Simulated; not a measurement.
Hf3Zr2: band-structure calculation (part 1 of 2)

System: Hf3Zr2 (slab, 5 atoms in the cell).
Method: DFT PBE, spin-orbit coupling, plane waves, PAW.

The structure derives from a Materials Project entry. It belongs to a series of runs on one base structure; here: bands of the relaxed slab with spin-orbit coupling.

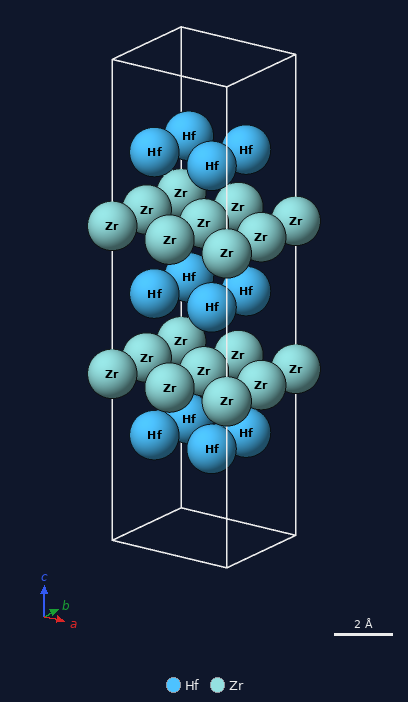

Fig. 1: The structure (spheres-only view of the 2 × 2 repeat of the cell, with the vacuum cut short, seen slightly off an axis).

## Key numbers

```json
{"quantity": "outcome", "value": "converged"}
{"quantity": "electrons treated", "value": "102"}
{"quantity": "free energy", "value": "−55587.3781 eV"}
{"quantity": "work function, top face", "value": "4.34 eV"}
{"quantity": "work function, bottom face", "value": "4.34 eV"}
{"quantity": "Fermi energy", "value": "6.712 eV"}
{"quantity": "gap on the k-point mesh", "value": "none (metallic)"}
{"quantity": "net moment of the cell", "value": "0.00 μB"}
{"quantity": "integrated absolute moment", "value": "0.00 μB"}
{"quantity": "work function (upper face)", "value": "4.34 eV"}
{"quantity": "largest force (length of the vector)", "value": "0.014 eV/Å"}
{"quantity": "hardware", "value": "2 threads of Intel Xeon @ 2.50GHz (Skylake/Cascade Lake), 64 GiB of memory available, shared host"}
{"quantity": "wall time", "value": "4.9 min (CPU time 9.5 min)"}
{"quantity": "peak memory", "value": "2.3 GiB"}
```

## Remarks

The program warns: the exchange-correlation potential is rough where the density is thin.

## The input
```yaml
crystal:
  lattice:
    - [3.2188898764, 0.0, 0.0]
    - [-1.6094449382, 2.787640405, 0.0]
    - [0.0, 0.0, 25.2360758236]
  atoms:
    - { symbol: Hf, position: [0.3333333333, 0.6666666667, 0.3016352333] }
    - { symbol: Zr, position: [0.0, 0.0, 0.3963086058] }
    - { symbol: Hf, position: [0.3333333333, 0.6666666667, 0.4999999925] }
    - { symbol: Zr, position: [0.0, 0.0, 0.6036913921] }
    - { symbol: Hf, position: [0.3333333333, 0.6666666667, 0.6983647764] }
basis:
  ecutwfc: 420
kpoints:
  mp_grid: { grid: [12, 12, 1] }
  band_path:
    path:
      - [0.5, 0, 0]
      - [0, 0, 0]
      - [0.3333333333333, 0.3333333333333, 0]
      - [0.5, 0, 0]
    npoints: 12
hamiltonian:
  xc: pbe
scf:
  occupations: { method: gaussian, width: 0.1 }
  n_extra_bands: 32
output:
  forces: true
  eigenvalues: true
  populations: true
  fatbands: true
  write_density: true
  write_potential: true
  elf: true
  volumetric_format: npy
magnetization:
  noncollinear: true
  spin_orbit: true
efield:
  axis: 3
  dipole_correction: true
  ramp_width: 0.04
```

Launch command:
```bash
dft run input.yaml --threads 2 --pin off --max-ram 4096MiB --backend cpu --events-out ev --progress --plain --runs-dir out
```

## Log
```
scf.n_extra_bands = 32 over 102 filled bands (N_el = 102.0): the run solves 134 bands
Engine: dft, x86_64-unknown-linux-gnu
Pseudopotentials: kind: paw_fr
Pseudopotential: Hf, paw_fr, valence charge 26, recommended cutoff 420 eV (normal), Hf.paw#standard-fr
Pseudopotential: Zr, paw_fr, valence charge 12, recommended cutoff 420 eV (normal), Zr.paw#standard-fr
Functional definition: PBE
  parameter kappa = 0.804
  parameter beta = 0.06672455060314922
  exchange = pbe_x(kappa = kappa, mu = beta*pi^2/3)
  correlation = pbe_c(beta = beta)
non-collinear run that drives no moment, with spin-orbit: no starting moment large enough to seed its density (crystal.atoms[].spin), no starting occupations that ask for one, no magnetisation constraint and no magnetic field, so the semilocal B_xc is pinned to zero
Crystal: 5 atoms, lattice volume = 226.446 Å³
Basis set: ecut = 420 eV, 4501 PW (Γ), exchange–correlation on 48×48×360 points (8 copies of the dense FFT grid, shifted against one another)
Bands: 134, of which v1, the nominal top of the filled ones, is band 102 counted from 1 (101 counted from 0)
Symmetry: 6 space group operations + 6 with time reversal
k-points: 19 of 144 (time reversal used)
Projection manifold: j_resolved (fully-relativistic pseudo-atomic orbitals)
Non-local potential: Hf, projectors of the file, l = 0: 3, l = 1: 4, l = 2: 4, l = 3: 6
Non-local potential: Zr, projectors of the file, l = 0: 3, l = 1: 4, l = 2: 4, l = 3: 4
PAW form: soft (Blöchl's): semilocal exchange-correlation on the pseudo side does not see the compensation charge
PAW one-centre angular grid: Hf, 590 points (default); XC on 64 Gauss nodes
PAW one-centre angular grid: Zr, 590 points (default); XC on 64 Gauss nodes
Initial density: superposition of atomic densities (neutral atoms: chi_scale 0, normalization atom)
Initial wavefunctions: pseudopotential atomic-orbital guess
Functional: x = pbe(κ = 0.804, μ = 0.2195149727645171), c = pbe(β = 0.06672455060314922)
SCF iter   1: F=—  HF=-55591.261682 eV  |F-HF|=—  |Δ(HF+E_count)|=         —  Δρ=4.15e-2  dr2=7.12e1  dr2_m=0.00e0 (ungated)  ethr=3.10e-3  |M|=0.00e0 ∫|m|=0.00e0 μB  |m|>n=0.0e0 m-floor=0.0e0 τ_xc=0.0e0  β_m=1.00  p=-0.000 e·Å  D=-3.42e-14 V/Å  ΔV_dip=0.00 eV  dr2_dipole=5.36e-6  V_vac-E_F(+/−)=7.02/7.02 eV  ⟨swp⟩=6.9  Hψ=11507  notcnv=0  defer=66
efield: sawtooth ramp at fractional position 0.9800 (placed from the atoms, in the widest stretch of the axis that holds none; the zero of the levels goes with the place), width 0.0400; the density the first Hamiltonian is built on has a dipole p = -0.000 e·Å; the dipole correction subtracts the counter field D = -3.42e-14 V/Å, which shifts the + side's vacuum level by +0.00 eV against the − side's; the planar-averaged density in the ramp window peaks in size at 7.0e-8 e/Å³
preconditioner: auto → LDOS  [metal: Δε(μ)=0.010 eV  Ē_g=15.944 eV  σ=0.100 eV  W_gap=0.06  n_scr=60 (ndim 8)  ℏωp=22.9 eV  f_vac=0.446  D(μ)=6.35/eV (n_scr^D=18)  β→1.0]
spin=Noncollinear: LDOS preconditioning applied to the charge; magnetization (m_x, m_y, m_z) channels mix plain (no charge-response kernel on spin).
SCF iter   2: F=—  HF=-55589.037308 eV  |F-HF|=—  |Δ(HF+E_count)|=    2.22e0  Δρ=3.27e-2  dr2=5.18e1  dr2_m=0.00e0 (ungated)  ethr=3.10e-3  |M|=0.00e0 ∫|m|=0.00e0 μB  |m|>n=0.0e0 m-floor=0.0e0 τ_xc=0.0e0  β_m=0.78  p=0.001 e·Å  D=1.03e-3 V/Å  ΔV_dip=-0.03 eV  dr2_dipole=1.50e-2  V_vac-E_F(+/−)=3.03/3.05 eV  ⟨swp⟩=3.2  Hψ=5099  notcnv=0  defer=422
SCF iter   3: F=—  HF=-55587.499347 eV  |F-HF|=—  |Δ(HF+E_count)|=    1.54e0  Δρ=8.49e-3  dr2=2.66e0  dr2_m=0.00e0 (ungated)  ethr=3.10e-3  |M|=0.00e0 ∫|m|=0.00e0 μB  |m|>n=0.0e0 m-floor=0.0e0 τ_xc=0.0e0  β_m=0.76  p=-0.000 e·Å  D=-3.57e-5 V/Å  ΔV_dip=0.00 eV  dr2_dipole=1.38e-4  V_vac-E_F(+/−)=4.93/4.93 eV  ⟨swp⟩=2.9  Hψ=5101  notcnv=0  defer=468
SCF iter   4: F=—  HF=-55587.378290 eV  |F-HF|=—  |Δ(HF+E_count)|=   1.21e-1  Δρ=2.33e-3  dr2=9.68e-2  dr2_m=0.00e0 (ungated)  ethr=2.61e-3  |M|=0.00e0 ∫|m|=0.00e0 μB  |m|>n=0.0e0 m-floor=0.0e0 τ_xc=0.0e0  β_m=0.80  p=-0.000 e·Å  D=-3.74e-6 V/Å  ΔV_dip=0.00 eV  dr2_dipole=2.00e-5  V_vac-E_F(+/−)=4.38/4.38 eV  ⟨swp⟩=2.3  Hψ=2845  notcnv=0  defer=462
SCF iter   5: F=—  HF=-55587.378519 eV  |F-HF|=—  |Δ(HF+E_count)|=   2.29e-4  Δρ=7.52e-4  dr2=6.14e-3  dr2_m=0.00e0 (ungated)  ethr=9.49e-5  |M|=0.00e0 ∫|m|=0.00e0 μB  |m|>n=0.0e0 m-floor=0.0e0 τ_xc=0.0e0  β_m=0.76  p=-0.000 e·Å  D=-2.09e-5 V/Å  ΔV_dip=0.00 eV  dr2_dipole=2.31e-8  V_vac-E_F(+/−)=4.37/4.36 eV  ⟨swp⟩=2.0  Hψ=2513  notcnv=0  defer=462
SCF iter   6: F=—  HF=-55587.378225 eV  |F-HF|=—  |Δ(HF+E_count)|=   2.94e-4  Δρ=2.05e-4  dr2=3.60e-4  dr2_m=0.00e0 (ungated)  ethr=6.02e-6  |M|=0.00e0 ∫|m|=0.00e0 μB  |m|>n=0.0e0 m-floor=0.0e0 τ_xc=0.0e0  β_m=0.71  p=-0.000 e·Å  D=-2.21e-5 V/Å  ΔV_dip=0.00 eV  dr2_dipole=2.99e-8  V_vac-E_F(+/−)=4.35/4.35 eV  ⟨swp⟩=2.0  Hψ=3257  notcnv=0  defer=462
SCF iter   7: F=—  HF=-55587.378224 eV  |F-HF|=—  |Δ(HF+E_count)|=   9.77e-7  Δρ=1.26e-4  dr2=1.55e-4  dr2_m=0.00e0 (ungated)  ethr=3.53e-7  |M|=0.00e0 ∫|m|=0.00e0 μB  |m|>n=0.0e0 m-floor=0.0e0 τ_xc=0.0e0  β_m=0.64  p=-0.000 e·Å  D=-1.59e-5 V/Å  ΔV_dip=0.00 eV  dr2_dipole=1.08e-7  V_vac-E_F(+/−)=4.35/4.35 eV  ⟨swp⟩=2.0  Hψ=3837  notcnv=0  defer=462
SCF iter   8: F=—  HF=-55587.378234 eV  |F-HF|=—  |Δ(HF+E_count)|=   1.02e-5  Δρ=4.43e-5  dr2=7.39e-5  dr2_m=0.00e0 (ungated)  ethr=1.52e-7  |M|=0.00e0 ∫|m|=0.00e0 μB  |m|>n=0.0e0 m-floor=0.0e0 τ_xc=0.0e0  β_m=0.66  p=-0.000 e·Å  D=-8.61e-6 V/Å  ΔV_dip=0.00 eV  dr2_dipole=8.88e-9  V_vac-E_F(+/−)=4.35/4.35 eV  ⟨swp⟩=2.0  Hψ=3230  notcnv=0  defer=462
SCF iter   9: F=—  HF=-55587.378074 eV  |F-HF|=—  |Δ(HF+E_count)|=   1.60e-4  Δρ=1.97e-5  dr2=1.08e-5  dr2_m=0.00e0 (ungated)  ethr=7.25e-8  |M|=0.00e0 ∫|m|=0.00e0 μB  |m|>n=0.0e0 m-floor=0.0e0 τ_xc=0.0e0  β_m=0.74  p=-0.000 e·Å  D=-5.30e-6 V/Å  ΔV_dip=0.00 eV  dr2_dipole=7.88e-14  V_vac-E_F(+/−)=4.34/4.34 eV  ⟨swp⟩=1.2  Hψ=2528  notcnv=0  defer=462
SCF iter  10: F=—  HF=-55587.378075 eV  |F-HF|=—  |Δ(HF+E_count)|=   5.66e-7  Δρ=7.86e-6  dr2=1.08e-6  dr2_m=0.00e0 (ungated)  ethr=1.06e-8  |M|=0.00e0 ∫|m|=0.00e0 μB  |m|>n=0.0e0 m-floor=0.0e0 τ_xc=0.0e0  β_m=0.71  p=-0.000 e·Å  D=-2.08e-6 V/Å  ΔV_dip=0.00 eV  dr2_dipole=4.73e-10  V_vac-E_F(+/−)=4.34/4.34 eV  ⟨swp⟩=2.1  Hψ=2343  notcnv=0  defer=462
SCF iter  11: F=-55587.378075 eV  HF=-55587.378075 eV  |F-HF|=1.02e-9  |Δ(HF+E_count)|=   2.91e-8  Δρ=3.13e-6  dr2=3.62e-8  dr2_m=0.00e0 (ungated)  ethr=9.80e-11  |M|=0.00e0 ∫|m|=0.00e0 μB  |m|>n=0.0e0 m-floor=0.0e0 τ_xc=0.0e0  p=-0.000 e·Å  D=-7.37e-7 V/Å  ΔV_dip=0.00 eV  dr2_dipole=3.46e-12  V_vac-E_F(+/−)=4.34/4.34 eV  ⟨swp⟩=19.3  Hψ=26152  notcnv=0
SCF 1 converged in 11 iterations: F = -55587.378075 eV  dr2 = 3.62e-8
  greatest PAW one-centre occupation: 0.999 electrons in one spin orbital (limit 2), on the Hf atom at site 4 (counted from 0), in its partial waves of l = 0
```

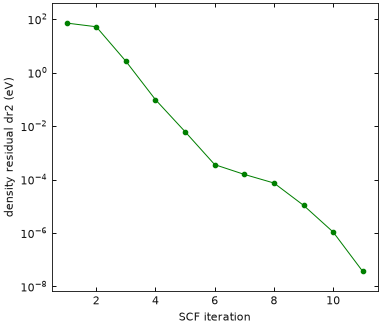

Fig. 2: Convergence of the self-consistent field: density residual dr2 against the SCF iteration. The residual falls at every step.

```
NSCF: frozen V_eff on 37 k-points
efield: sawtooth ramp at fractional position 0.9800 (kept from the solve that this one continues, or follows in the run), width 0.0400; the density the first Hamiltonian is built on has a dipole p = -0.000 e·Å; the dipole correction subtracts the counter field D = -7.37e-7 V/Å, which shifts the + side's vacuum level by +0.00 eV against the − side's; the planar-averaged density in the ramp window peaks in size at 1.8e-6 e/Å³
WARN: The output density's exchange-correlation potential varies sharply where the density is thin. Do not read a vacuum level from v_tot or v_xc, or from such a field of the output density. On a cell that repeats whose density bears no net charge and no dipole along the vacuum's axis use v_es (v_loc + v_h of the components); under efield.dipole_correction with no amplitude use v_es + v_field, which holds any external_charges[].barrier, or the levels of the report's work_function block, which leave it out; under a non-zero efield.amplitude the vacuum is tilted and has no level; on a cell that repeats and bears such a dipole with no correction it is tilted too, and efield.dipole_correction with no amplitude gives each side of its ramp a level where efield: is served; in a cell that repeats whose density bears a net charge (total_charge, or a fill off its count) it is curved and has none; of a slab under crystal.periodic whose density bears no net charge use v_es, which has a level on each side, short of where the two are joined; of another it falls or rises all the way out and has none; of a slab beside external_charges read slab_vacuum_level instead, which it has where they leave it neutral. The grid or the basis barely resolves most such structure, and the values can differ between equally converged runs; as a rule a tighter scf.convergence.dr2_threshold does not remove it. Where the density itself ripples (under the LDA too) a higher basis.ecutwfc lessens it. The files hold the spikes' plane waves up to the density's cutoff. Files: v_tot_of_output_density and the like, and their columns of v_z.tsv (output.write_potential); v_xc_of_output_density and the like, and their columns of v_comp_z.tsv (output.write_potential_components). Measured: with its Gaussian average of σ = 0.25 Å subtracted twice, the exchange-correlation potential is over 0.1 eV at 1237 of the grid points where the equally averaged density (valence and model cores) is under 1e-3 e/Å³, and 0.988 eV at the most among them, at an averaged density of 2.1e-7 e/Å³. The input density's (outcome.potential() and, of a run that writes arrays, v_tot and v_xc) is over 0.1 eV, so measured, at 100 points of its own thin density, 0.169 eV at the most. See output.write_potential in the manual, Limitations
SCF converged after 11 iterations
Magnetization: |M| = 0.0000 μB,  M = (+0.0000, +0.0000, +0.0000) μB
Absolute magnetization: 0.0000 μB (∫|m|)
  site 0: m = (+0.0000, +0.0000, +0.0000) μB, |m| = 0.0000 μB  (R = 1.25 Å)
  site 1: m = (+0.0000, +0.0000, +0.0000) μB, |m| = 0.0000 μB  (R = 1.25 Å)
  site 2: m = (+0.0000, +0.0000, +0.0000) μB, |m| = 0.0000 μB  (R = 1.32 Å)
  site 3: m = (+0.0000, +0.0000, +0.0000) μB, |m| = 0.0000 μB  (R = 1.25 Å)
  site 4: m = (+0.0000, +0.0000, +0.0000) μB, |m| = 0.0000 μB  (R = 1.25 Å)
Free energy (F): -55587.378075 eV
Harris-Foulkes:  -55587.378075 eV  (|F-HF|=1.02e-9)
Internal energy: -55587.345478 eV  (E = F + TS)
E sigma→0 (E₀):  -55587.361776 eV
Entropy (-TS):   -0.032597 eV (-6.519 meV/atom)
Fermi energy:    6.711636 eV
Dipole field:    D = -0.000003 V/Å  (p = -0.000004 e·Å, saw-weighted, corrected)
Work function:   Φ+ = 4.3399 eV   Φ− = 4.3399 eV
Levels:          The Fermi level and band energies are counted from a zero that moves with the ramp; work functions are not
--- Per-component energies (eV) ---
  E_band       = -1293.901216
  E_kinetic    = 1936.176322
  E_local      = -119353.255622  (includes V_loc(G=0)·N_el)
  E_nonlocal   = -3576.619110
  E_hartree    = 58384.728963
  E_xc         = -1220.049155
  E_vxc        = -1176.593873  (∫ρ·V_xc dr)
  E_paw        = -26747.859477  (= ΣΔE_a)
  E_vpaw       = 4106.942842  (= ΣTr[D̂ρ^β])
  E_aug_tail   = 0.000045  (compensation charges beyond the density's cutoff)
  E_efield     = 0.000000  (sawtooth field / dipole correction)
  E_vefield    = -0.000000  (∫n·V_field dr)
  E_ewald      = 34989.532556
  E_smearing   = -0.032597  (= −TS)
  E_closure    = 0.000000  (closes the sum)
  Σ components = -55587.378075   (vs F -55587.378075, Δ=0.00e0)
--- Forces (eV/Å), atoms counted from 1 ---
  atom   1  Hf     0.00000000    -0.00000000     0.00012755
  atom   2  Zr     0.00000000     0.00000000     0.01384971
  atom   3  Hf     0.00000000    -0.00000000     0.00000261
  atom   4  Zr     0.00000000     0.00000000    -0.01385085
  atom   5  Hf     0.00000000    -0.00000000    -0.00012714
  max |Σ_I F_I| component: 1.89e-6 eV/Å
--- Band table (eV; the first three rows and the last of 19) ---
```
